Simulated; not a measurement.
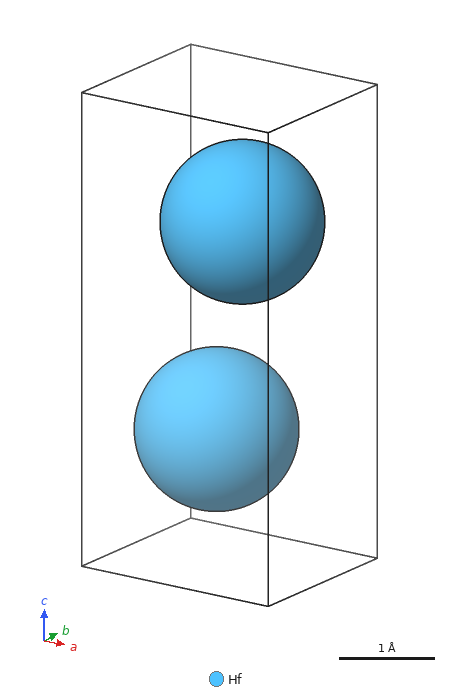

A spheres-only rendering, viewed slightly off an axis. The edges of the unit cell are marked.

The lattice constants are a = 3.20 Å, b = 3.24 Å, c = 5.06 Å, α = 90.00°, β = 90.00°, γ = 121.28°.

### How many atoms belong to the cell?

2 (hafnium), counting shared atoms by their share.

### What structure would it have without the distortion?

Strictly the space group is P2_1/m (No. 11, within 0.01 Å). It is a distorted form of a primitive hexagonal structure, space group P6_3/mmc (No. 194) within 0.25 Å: hexagonal close-packed (Mg type).

The model was built from a structure as deposited in the Crystallography Open Database. The cell was then strained or its atoms displaced on purpose. It was run through an electronic-structure code as a DFT input.

The run behind this (2 atoms in its input) took 71 s (wall time) on one thread (processor not recorded). The program was a development build.
